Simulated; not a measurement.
# Two runs on TiB

System: TiB (2 atoms in the cell).
Method of the first run: DFT LDA, scalar-relativistic, plane waves, PAW, no spin polarisation.

The structure derives from an entry of the Crystallography Open Database. Text and figures count atoms from 1; the logs count them from 0 in places.

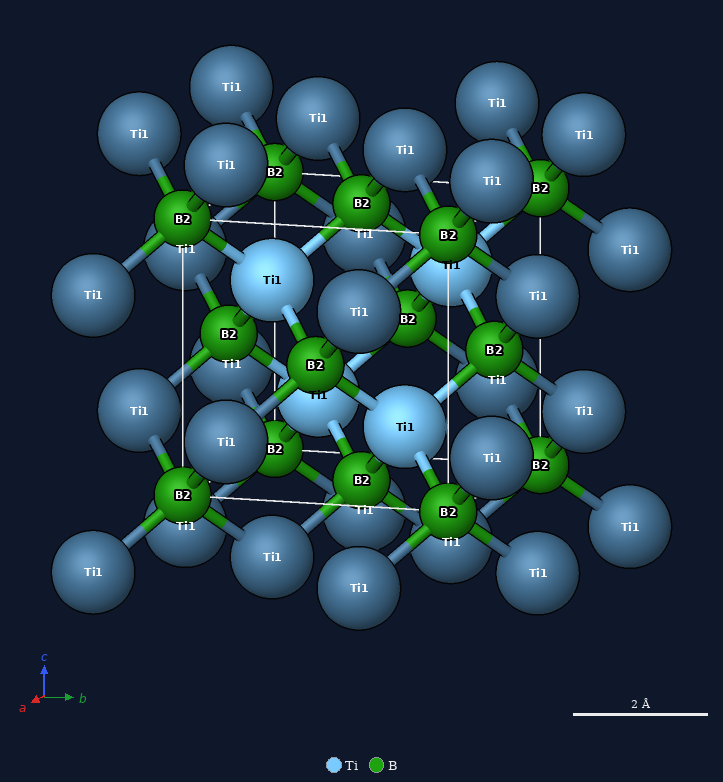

**Figure 1.** The structure as given in the input (ball-and-stick view of the cell 4 times as large as that of the calculation, set on its symmetry axes, seen slightly off an axis; neighbours outside the cell are drawn fainter; atoms are numbered from 1 in the order of the input). Near neighbours in the crystal (not all of them lie inside the picture): Ti has 4 B at 1.82 Å; B has 4 Ti at 1.82 Å.

Input, the first run:
```yaml
crystal:
  lattice:
    - [0.0, 2.101, 2.101]
    - [2.101, 0.0, 2.101]
    - [2.101, 2.101, 0.0]
  atoms:
    - { symbol: Ti, position: [0.75, 0.75, 0.75] }
    - { symbol: B, position: [0.0, 0.0, 0.0] }
basis:
  ecutwfc: 420
kpoints:
  mp_grid: { grid: [20, 20, 20] }
hamiltonian:
  xc: lda
scf:
  occupations: { method: gaussian, width: 0.15 }
output:
  forces: true
  stress: true
  eigenvalues: true
```

Hardware: 1 thread of an Arm (aarch64) CPU, shared host.

Output, shortened to warnings, some set-up lines, iterations and results (the first run):
```
Basis set: ecut = 420 eV, 339 PW (Γ)
Symmetry: 24 space group operations
k-points: 256 of 8000 (time reversal used)
Initial density: superposition of atomic densities (neutral atoms: chi_scale 0, normalization atom), corrected by the library's trained network
[...]
SCF iter   1: F=—  HF=-2596.105217 eV  |F-HF|=—  |Δ(HF+E_count)|=         —  Δρ=1.08e-2  dr2=2.06e-2  ethr=1.77e-3  ⟨swp⟩=4.7  Hψ=15987  notcnv=0
SCF iter   2: F=—  HF=-2596.102338 eV  |F-HF|=—  |Δ(HF+E_count)|=   2.88e-3  Δρ=7.19e-3  dr2=9.57e-3  ethr=1.37e-4  ⟨swp⟩=1.0  Hψ=5120  notcnv=0
SCF iter   3: F=—  HF=-2596.100086 eV  |F-HF|=—  |Δ(HF+E_count)|=   2.25e-3  Δρ=4.35e-4  dr2=1.22e-5  ethr=6.38e-5  ⟨swp⟩=2.0  Hψ=3692  notcnv=0
SCF iter   4: F=—  HF=-2596.100070 eV  |F-HF|=—  |Δ(HF+E_count)|=   1.53e-5  Δρ=8.92e-5  dr2=8.27e-7  ethr=8.10e-8  ⟨swp⟩=2.3  Hψ=4631  notcnv=0
SCF iter   5: F=-2596.100070 eV  HF=-2596.100070 eV  |F-HF|=7.65e-9  |Δ(HF+E_count)|=   5.23e-7  Δρ=8.95e-6  dr2=9.66e-9  ethr=5.51e-9  ⟨swp⟩=2.9  Hψ=4836  notcnv=0
SCF iter   6: F=-2596.100070 eV  HF=-2596.100070 eV  |F-HF|=1.54e-10  |Δ(HF+E_count)|=   2.64e-9  Δρ=9.86e-7  dr2=1.50e-10  ethr=6.44e-11  ⟨swp⟩=2.8  Hψ=11721  notcnv=0
SCF 1 converged in 6 iterations: F = -2596.100070 eV  dr2 = 1.50e-10
SCF converged after 6 iterations
Free energy (F): -2596.100070 eV
Harris-Foulkes:  -2596.100070 eV  (|F-HF|=1.54e-10)
Internal energy: -2596.091431 eV  (E = F + TS)
E sigma→0 (E₀):  -2596.095750 eV
Entropy (-TS):   -0.008639 eV (-4.319 meV/atom)
Fermi energy:    14.984448 eV
--- Per-component energies (eV) ---
  E_band       = -89.383096
  E_kinetic    = 342.794117
  E_local      = -803.640446  (includes V_loc(G=0)·N_el)
  E_nonlocal   = 31.482266
  E_hartree    = 344.304809
  E_xc         = -134.430148
  E_vxc        = -167.175775  (∫ρ·V_xc dr)
  E_paw        = -1076.099770  (= ΣΔE_a)
  E_vpaw       = -181.452624  (= ΣTr[D̂ρ^β])
  E_aug_tail   = 0.000084  (compensation charges beyond the density's cutoff)
  E_ewald      = -1300.874128
  E_core_change = 0.371785  (= ΣΔE_core)
  E_smearing   = -0.008639  (= −TS)
  E_closure    = 0.000000  (closes the sum)
  Σ components = -2596.100070   (vs F -2596.100070, Δ=0.00e0)
--- Forces (eV/Å), atoms counted from 1 ---
  atom   1  Ti     0.00000000    -0.00000000    -0.00000000
  atom   2  B     -0.00000000     0.00000000     0.00000000
  max |Σ_I F_I| component: 6.85e-16 eV/Å
--- Stress (GPa, compression-positive) ---
      105.281877       0.000000      -0.000000
        0.000000     105.281877       0.000000
       -0.000000       0.000000     105.281877
  P = ⅓ Tr σ = 105.2819 GPa (1052.819 kbar)
```

The input of the second run differs as follows (lines with − go, lines with + come):
```diff
-  mp_grid: { grid: [20, 20, 20] }
+  mp_grid: { grid: [22, 22, 22] }
```

How does the second run compare with the first run?

The free energy of the second run is 0.8 meV per atom higher, which measures how much it depends on this numerical setting. The number of SCF iterations is the same. The irreducible k-points go from 256 to 328.

Output, shortened to warnings, some set-up lines, iterations and results (the second run):
```
Basis set: ecut = 420 eV, 339 PW (Γ)
Symmetry: 24 space group operations
k-points: 328 of 10648 (time reversal used)
Initial density: superposition of atomic densities (neutral atoms: chi_scale 0, normalization atom), corrected by the library's trained network
[...]
SCF iter   1: F=—  HF=-2596.103511 eV  |F-HF|=—  |Δ(HF+E_count)|=         —  Δρ=1.08e-2  dr2=2.05e-2  ethr=1.77e-3  ⟨swp⟩=4.7  Hψ=20469  notcnv=0
SCF iter   2: F=—  HF=-2596.100652 eV  |F-HF|=—  |Δ(HF+E_count)|=   2.86e-3  Δρ=7.18e-3  dr2=9.53e-3  ethr=1.37e-4  ⟨swp⟩=1.0  Hψ=6560  notcnv=0
SCF iter   3: F=—  HF=-2596.098412 eV  |F-HF|=—  |Δ(HF+E_count)|=   2.24e-3  Δρ=4.31e-4  dr2=1.18e-5  ethr=6.35e-5  ⟨swp⟩=2.0  Hψ=4745  notcnv=0
SCF iter   4: F=—  HF=-2596.098397 eV  |F-HF|=—  |Δ(HF+E_count)|=   1.54e-5  Δρ=8.80e-5  dr2=8.14e-7  ethr=7.84e-8  ⟨swp⟩=2.3  Hψ=5935  notcnv=0
SCF iter   5: F=-2596.098397 eV  HF=-2596.098397 eV  |F-HF|=7.65e-9  |Δ(HF+E_count)|=   5.03e-7  Δρ=8.98e-6  dr2=9.58e-9  ethr=5.43e-9  ⟨swp⟩=2.9  Hψ=6254  notcnv=0
SCF iter   6: F=-2596.098397 eV  HF=-2596.098397 eV  |F-HF|=1.55e-10  |Δ(HF+E_count)|=   2.64e-9  Δρ=9.93e-7  dr2=1.49e-10  ethr=6.38e-11  ⟨swp⟩=2.7  Hψ=14895  notcnv=0
SCF 1 converged in 6 iterations: F = -2596.098397 eV  dr2 = 1.49e-10
SCF converged after 6 iterations
Free energy (F): -2596.098397 eV
Harris-Foulkes:  -2596.098397 eV  (|F-HF|=1.55e-10)
Internal energy: -2596.086690 eV  (E = F + TS)
E sigma→0 (E₀):  -2596.092544 eV
Entropy (-TS):   -0.011706 eV (-5.853 meV/atom)
Fermi energy:    14.998073 eV
--- Per-component energies (eV) ---
  E_band       = -89.387390
  E_kinetic    = 342.793670
  E_local      = -803.624429  (includes V_loc(G=0)·N_el)
  E_nonlocal   = 31.480654
  E_hartree    = 344.293285
  E_xc         = -134.429676
  E_vxc        = -167.175109  (∫ρ·V_xc dr)
  E_paw        = -1076.097935  (= ΣΔE_a)
  E_vpaw       = -181.448484  (= ΣTr[D̂ρ^β])
  E_aug_tail   = 0.000084  (compensation charges beyond the density's cutoff)
  E_ewald      = -1300.874128
  E_core_change = 0.371785  (= ΣΔE_core)
  E_smearing   = -0.011706  (= −TS)
  E_closure    = 0.000000  (closes the sum)
  Σ components = -2596.098397   (vs F -2596.098397, Δ=0.00e0)
--- Forces (eV/Å), atoms counted from 1 ---
  atom   1  Ti     0.00000000    -0.00000000     0.00000000
  atom   2  B     -0.00000000     0.00000000    -0.00000000
  max |Σ_I F_I| component: 5.74e-16 eV/Å
--- Stress (GPa, compression-positive) ---
      105.366472      -0.000000      -0.000000
       -0.000000     105.366472       0.000000
       -0.000000       0.000000     105.366472
  P = ⅓ Tr σ = 105.3665 GPa (1053.665 kbar)
```

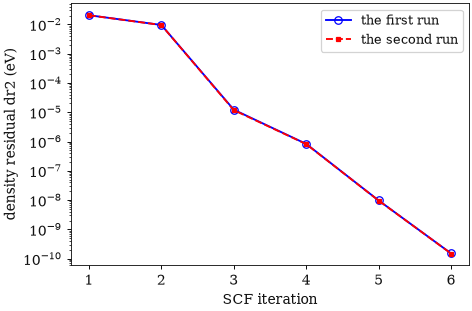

**Figure 2.** Convergence of the two runs: density residual dr2 against the SCF iteration. The first run takes 6 iterations in all, and the second run takes 6.

The two runs side by side:

| quantity | the first run | the second run |
| --- | --- | --- |
| outcome | converged | converged |
| free energy per atom (eV) | −1298.0500 | −1298.0492 |
| energy per atom, smearing taken to zero (eV) | −1298.0479 | −1298.0463 |
| gap on the mesh (eV) | 0.00 | 0.00 |
| pressure (GPa) | 105.28 | 105.37 |
| largest force (eV/Å) | 0.000 | 0.000 |
| SCF iterations | 6 | 6 |
| irreducible k-points | 256 | 328 |
| plane waves at Γ | 339 | 339 |
| wall time (shared host) | 5.1 s | 6.2 s |

For both runs: The cell is under a pressure of 105 GPa at this level, so it is not at its volume of zero pressure.
